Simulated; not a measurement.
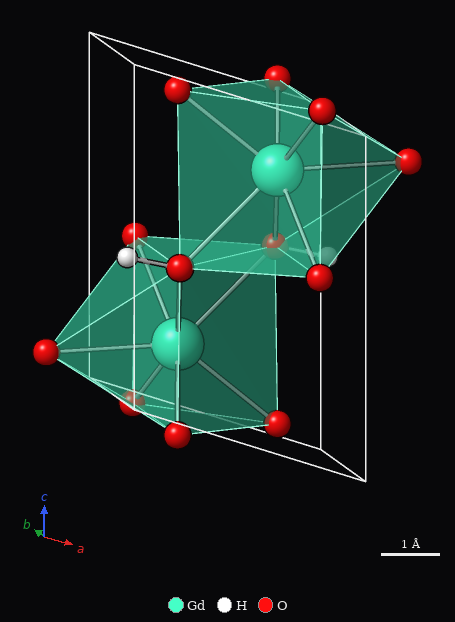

**Figure 1.** The input geometry (polyhedral view of the cell of the calculation, seen slightly off an axis; polyhedra are completed across the faces of the cell). An atom can appear more than once, as a periodic image.

**Single-point calculation, with input and output: GdHO$_{2}$ (part 1 of 2)**

System: GdHO$_{2}$ (P2₁/m, 8 atoms in the cell).
Method: DFT PBE+U, scalar-relativistic, plane waves, PAW, Ueff = 6 eV on Gd f, spin-polarised.

The structure derives from a Materials Project entry. Figures and captions count atoms from 1; the log counts them from 0 in places.

### Log
```
Gd: projections on atomic orbitals take those of the free atom [Kr 4d10] 4f7 5s2 5p6 5d1 6s2, of charge +0.00 (hamiltonian.pseudopotentials.projection_atoms); the dataset's partial waves leave at most 2.5e-4 of an orbital's norm unspanned inside its sphere
H: projections on atomic orbitals take those of the free atom 1s1, of charge +0.00 (hamiltonian.pseudopotentials.projection_atoms); the dataset's partial waves leave at most 1.2e-11 of an orbital's norm unspanned inside its sphere
O: projections on atomic orbitals take those of the free atom [He] 2s2 2p4, of charge +0.00 (hamiltonian.pseudopotentials.projection_atoms); the dataset's partial waves leave at most 1.9e-8 of an orbital's norm unspanned inside its sphere
Engine: dft, x86_64-unknown-linux-gnu
Pseudopotentials: kind: paw
Pseudopotential: Gd, paw, valence charge 18, recommended cutoff 420 eV (normal), Gd.paw
Pseudopotential: H, paw, valence charge 1, recommended cutoff 420 eV (normal), H.paw
Pseudopotential: O, paw, valence charge 6, recommended cutoff 420 eV (normal), O.paw
Functional definition: PBE
  parameter kappa = 0.804
  parameter beta = 0.06672455060314922
  exchange = pbe_x(kappa = kappa, mu = beta*pi^2/3)
  correlation = pbe_c(beta = beta)
Crystal: 8 atoms, lattice volume = 93.728 Å³
Basis set: ecut = 420 eV, 1837 PW (Γ), exchange–correlation on 60×50×90 points (8 copies of the dense FFT grid, shifted against one another)
Bands: 46, of which v1, the nominal top of the filled ones, is band 31 counted from 1 (30 counted from 0)
Symmetry: 4 space group operations
Space group: P21/m (ITA 11), of the structure as read, at distance tolerance 4.5e-5 Å
Magnetic group: BNS 11.50 (UNI 57), of the structure as read, at distance tolerance 4.5e-5 Å
k-points: 40 of 96
Non-local potential: Gd, projectors of the file, l = 0: 3, l = 1: 2, l = 2: 2, l = 3: 3
Non-local potential: H, projectors of the file, l = 0: 2, l = 1: 1
Non-local potential: O, projectors of the file, l = 0: 2, l = 1: 2, l = 2: 1
PAW form: soft (Blöchl's): semilocal exchange-correlation on the pseudo side does not see the compensation charge
PAW one-centre angular grid: Gd, 590 points (default); XC on 64 Gauss nodes
PAW one-centre angular grid: H, 110 points (default); XC on 64 Gauss nodes
PAW one-centre angular grid: O, 110 points (default); XC on 64 Gauss nodes
Initial density: superposition of atomic densities (chi_scale 0.1, normalization cell, long waves kept (reshape's long-wave potential 0.08 eV rms))
Starting moments: Σ|m| = 14 μB on 2 of 8 sites
Initial wavefunctions: pseudopotential atomic-orbital guess
Functional: x = pbe(κ = 0.804, μ = 0.2195149727645171), c = pbe(β = 0.06672455060314922)
SCF iter   1: F=—  HF=-20971.653393 eV  |F-HF|=—  |Δ(HF+E_count)|=         —  Δρ=2.29e-1 (↑2.29e-1 ↓2.21e-1)  dr2=9.15e0  dr2_m=4.24e1  M=14.000 μB ∫|m|=14.458 μB  β_m=1.00  ethr=3.10e-3  ⟨swp⟩=5.3  Hψ=12230  notcnv=0
preconditioner: auto → Resta (q_TF=auto, 2.547 Å⁻¹)  ε∞=5.7  [insulator: Δε(μ)=1.162 eV  Ē_g=13.463 eV  σ=0.100 eV  W_gap=1.00  n_scr=26 (ndim 8)  ℏωp=29.2 eV  f_vac=0.000  D(μ)=0.00/eV (n_scr^D=0)  ε∞_Penn≈5.7]
spin=Collinear: Resta preconditioning applied to the charge; magnetization (m = ρ↑ − ρ↓) channel mixes plain (no charge-response kernel on spin).
SCF iter   2: F=—  HF=-20963.796151 eV  |F-HF|=—  |Δ(HF+E_count)|=    7.86e0  Δρ=3.60e-2 (↑3.60e-2 ↓3.31e-2)  dr2=4.22e0  dr2_m=4.91e-1  M=14.000 μB ∫|m|=14.229 μB  β_m=1.00  ethr=3.10e-3  ⟨swp⟩=3.0  Hψ=9311  notcnv=0  defer=421
SCF iter   3: F=—  HF=-20968.998373 eV  |F-HF|=—  |Δ(HF+E_count)|=    5.20e0  Δρ=1.39e-2 (↑1.39e-2 ↓1.12e-2)  dr2=1.15e0  dr2_m=1.06e-2  M=14.000 μB ∫|m|=14.188 μB  β_m=1.00  ethr=3.10e-3  ⟨swp⟩=3.8  Hψ=7796  notcnv=0  defer=425
SCF iter   4: F=—  HF=-20972.831633 eV  |F-HF|=—  |Δ(HF+E_count)|=    3.83e0  Δρ=8.06e-3 (↑8.06e-3 ↓6.32e-3)  dr2=1.19e-1  dr2_m=2.78e-3  M=14.000 μB ∫|m|=14.197 μB  β_m=1.00  ethr=1.85e-3  ⟨swp⟩=3.4  Hψ=8604  notcnv=0  defer=327
SCF iter   5: F=—  HF=-20974.602344 eV  |F-HF|=—  |Δ(HF+E_count)|=    1.77e0  Δρ=4.25e-3 (↑4.25e-3 ↓3.45e-3)  dr2=3.95e-2  dr2_m=1.07e-3  M=14.000 μB ∫|m|=14.199 μB  β_m=0.30  ethr=1.91e-4  ⟨swp⟩=2.2  Hψ=7017  notcnv=0  defer=327
SCF iter   6: F=—  HF=-20975.443276 eV  |F-HF|=—  |Δ(HF+E_count)|=   8.41e-1  Δρ=1.89e-3 (↑1.82e-3 ↓1.89e-3)  dr2=5.28e-3  dr2_m=1.34e-3  M=14.000 μB ∫|m|=14.197 μB  β_m=1.00  ethr=6.37e-5  ⟨swp⟩=2.2  Hψ=6674  notcnv=0  defer=327
SCF iter   7: F=—  HF=-20975.862189 eV  |F-HF|=—  |Δ(HF+E_count)|=   4.19e-1  Δρ=1.10e-3 (↑7.37e-4 ↓1.10e-3)  dr2=1.52e-3  dr2_m=2.21e-4  M=14.000 μB ∫|m|=14.199 μB  β_m=0.30  ethr=8.52e-6  ⟨swp⟩=2.0  Hψ=6495  notcnv=0  defer=327
SCF iter   8: F=—  HF=-20976.060204 eV  |F-HF|=—  |Δ(HF+E_count)|=   1.98e-1  Δρ=8.78e-4 (↑5.43e-4 ↓8.78e-4)  dr2=1.77e-4  dr2_m=4.07e-4  M=14.000 μB ∫|m|=14.197 μB  β_m=0.30  ethr=2.45e-6  ⟨swp⟩=2.0  Hψ=6809  notcnv=0  defer=327
SCF iter   9: F=—  HF=-20976.157875 eV  |F-HF|=—  |Δ(HF+E_count)|=   9.77e-2  Δρ=8.42e-4 (↑5.84e-4 ↓8.42e-4)  dr2=1.05e-4  dr2_m=4.19e-4  M=14.000 μB ∫|m|=14.197 μB  β_m=0.30  ethr=2.86e-7  ⟨swp⟩=2.0  Hψ=6540  notcnv=0  defer=326
SCF iter  10: F=—  HF=-20976.206338 eV  |F-HF|=—  |Δ(HF+E_count)|=   4.85e-2  Δρ=7.82e-4 (↑7.82e-4 ↓6.12e-4)  dr2=3.47e-5  dr2_m=4.14e-4  M=14.000 μB ∫|m|=14.197 μB  β_m=0.30  ethr=1.70e-7  ⟨swp⟩=2.0  Hψ=6523  notcnv=0  defer=326
Mixer restart at iter 10: flushing history
spin-set hold released at iteration 10 (settled: charge residual and site-moment steps within their bounds): the magnetisation degrees of freedom join the quasi-Newton model from the next iteration; the mixer history was flushed
SCF iter  11: F=—  HF=-20976.230484 eV  |F-HF|=—  |Δ(HF+E_count)|=   2.41e-2  Δρ=6.18e-4 (↑6.18e-4 ↓5.67e-4)  dr2=7.03e-6  dr2_m=3.01e-4  M=14.000 μB ∫|m|=14.197 μB  β_m=0.65  ethr=5.59e-8  ⟨swp⟩=2.1  Hψ=6221  notcnv=0  defer=326
SCF iter  12: F=—  HF=-20976.254923 eV  |F-HF|=—  |Δ(HF+E_count)|=   2.44e-2  Δρ=3.51e-4 (↑3.51e-4 ↓1.17e-4)  dr2=6.02e-5  dr2_m=4.23e-5  M=14.000 μB ∫|m|=14.197 μB  β_m=0.63  ethr=1.13e-8  ⟨swp⟩=3.7  Hψ=9246  notcnv=0  defer=326
SCF iter  13: F=—  HF=-20976.254892 eV  |F-HF|=—  |Δ(HF+E_count)|=   3.14e-5  Δρ=9.41e-5 (↑9.41e-5 ↓8.87e-5)  dr2=3.97e-6  dr2_m=5.95e-6  M=14.000 μB ∫|m|=14.197 μB  β_m=0.68  ethr=1.13e-8  ⟨swp⟩=3.1  Hψ=6974  notcnv=0  defer=326
SCF iter  14: F=—  HF=-20976.254895 eV  |F-HF|=—  |Δ(HF+E_count)|=   3.14e-6  Δρ=4.31e-5 (↑4.31e-5 ↓3.43e-5)  dr2=1.69e-6  dr2_m=8.73e-7  M=14.000 μB ∫|m|=14.198 μB  β_m=0.77  ethr=6.40e-9  ⟨swp⟩=2.5  Hψ=5936  notcnv=0  defer=326
SCF iter  15: F=—  HF=-20976.254896 eV  |F-HF|=—  |Δ(HF+E_count)|=   4.98e-7  Δρ=2.43e-5 (↑2.43e-5 ↓1.61e-5)  dr2=1.00e-6  dr2_m=6.70e-8  M=14.000 μB ∫|m|=14.198 μB  β_m=0.62  ethr=2.73e-9  ⟨swp⟩=2.4  Hψ=5503  notcnv=0  defer=326
iter 16 met the thresholds in force, and the SCF goes on: an eigenvalue changes by 0.26 meV, over its tolerance of 0.07 meV (output.eigenvalues, Limitations)
SCF iter  16: F=-20976.254895 eV  HF=-20976.254895 eV  |F-HF|=6.06e-9  |Δ(HF+E_count)|=   2.61e-7  Δρ=3.82e-6 (↑3.82e-6 ↓2.54e-6)  dr2=2.92e-8  dr2_m=3.92e-9  M=14.000 μB ∫|m|=14.198 μB  β_m=0.81  ethr=1.61e-10  ⟨swp⟩=12.6  Hψ=20113  notcnv=0
iter 17 met the thresholds in force, and the SCF goes on: an eigenvalue changes by 0.08 meV, over its tolerance of 0.06 meV (output.eigenvalues, Limitations)
SCF iter  17: F=-20976.254895 eV  HF=-20976.254895 eV  |F-HF|=3.52e-9  |Δ(HF+E_count)|=   1.91e-8  Δρ=1.58e-6 (↑1.58e-6 ↓1.55e-6)  dr2=6.85e-9  dr2_m=9.65e-11  M=14.000 μB ∫|m|=14.198 μB  β_m=1.00  ethr=4.71e-11  ⟨swp⟩=2.3  Hψ=11347  notcnv=0
Mixer restart at iter 17: flushing history
SCF iter  18: F=-20976.254895 eV  HF=-20976.254895 eV  |F-HF|=3.04e-8  |Δ(HF+E_count)|=   8.60e-9  Δρ=3.19e-6 (↑3.19e-6 ↓3.16e-6)  dr2=3.32e-8  dr2_m=1.15e-11  M=14.000 μB ∫|m|=14.198 μB  ethr=1.11e-11  ⟨swp⟩=2.1  Hψ=11813  notcnv=0
SCF 1 converged in 18 iterations: F = -20976.254895 eV  dr2 = 3.32e-8
  greatest PAW one-centre occupation: 0.999 electrons in one spin orbital (limit 2), on the Gd atom at site 1 (counted from 0), in its partial waves of l = 0
```

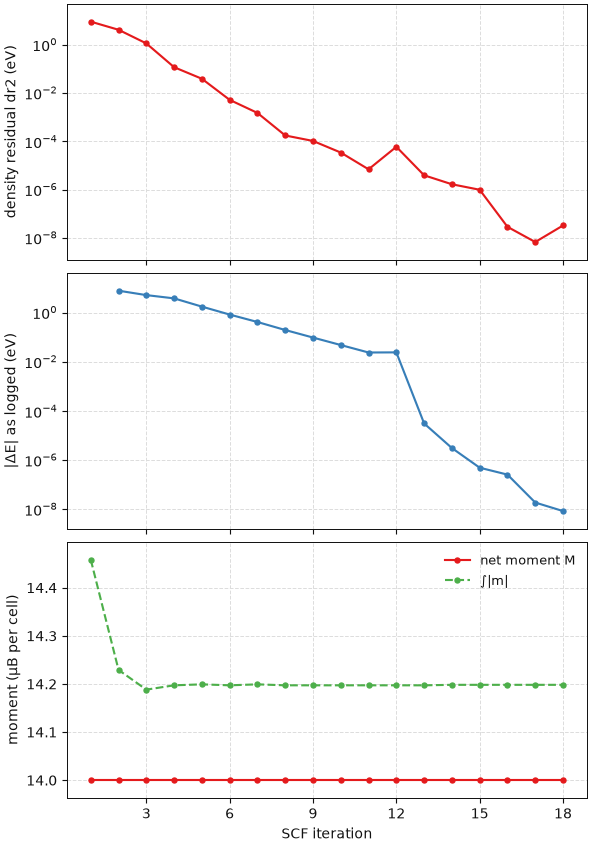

**Figure 2.** Convergence of the self-consistent field: density residual dr2, size of the energy change and magnetic moment against the SCF iteration. The residual falls unevenly and jumps up by a factor of two or more 2 times on the way down. The net moment stays at 14.0 μB per cell.

```
SCF converged after 18 iterations
an eigenvalue changed by more than its tolerance at an iteration that met the thresholds in force, so the SCF went on 2 times, its first undamped step at iteration 17: the last check found none over its tolerance
Magnetization: 14.0000 μB (38.0000 up, 24.0000 down)
Absolute magnetization: 14.1979 μB (∫|ρ↑−ρ↓|, with the PAW one-centre terms)
Spin contamination: 0.0146 ħ² per cell (⟨S²⟩ above its minimum at these occupations)
Per-site moments (μB) at R_I (Å): [(6.8602936338859815, 0.953872870305196), (6.860293633885981, 0.953872870305196), (0.0002550199711554344, 0.3996516071659305), (0.0002550199711554698, 0.3996516071659308), (-0.03187403523822578, 0.953872870305196), (-0.031874035238226024, 0.953872870305196), (-0.006003575683081957, 0.3996516071659305), (-0.006003575683081881, 0.3996516071659308)]
Free energy (F): -20976.254895 eV
Harris-Foulkes:  -20976.254895 eV  (|F-HF|=3.04e-8)
Internal energy: -20976.254895 eV  (E = F + TS)
E sigma→0 (E₀):  -20976.254895 eV
Fermi energy:    10.953523 eV
--- Per-component energies (eV) ---
  E_band       = -94.862538
  E_kinetic    = 1542.125126
  E_local      = -5675.686128  (includes V_loc(G=0)·N_el)
  E_nonlocal   = 767.243962
  E_hartree    = 2287.060740
  E_xc         = -785.279632
  E_vxc        = -912.811448  (∫ρ·V_xc dr)
  E_hubbard    = 0.294623  (on-site DFT+U / exact-exchange correction)
  E_vhub       = -41.657212  (the Hubbard potential's part of the band-sum identity)
  E_paw        = -13529.603045  (= ΣΔE_a)
  E_vpaw       = -348.207525  (= ΣTr[D̂ρ^β])
  E_aug_tail   = 0.007339  (compensation charges beyond the density's cutoff)
  E_ewald      = -5582.417881
  E_smearing   = -0.000000  (= −TS)
  E_closure    = -0.000000  (closes the sum)
  Σ components = -20976.254895   (vs F -20976.254895, Δ=0.00e0)
```

The PBE+U single point behind this (8 atoms in its input) needed 14 s of wall time on 8 threads of Intel Xeon Platinum 8175M (Skylake/Cascade Lake), with a peak memory of 0.86 GiB. Command: `dft run input.yaml --threads 8 --pin off --max-ram 14336MiB --backend cpu --events-out ev --progress --plain --runs-dir out`. The host was shared, and the program was a development build.
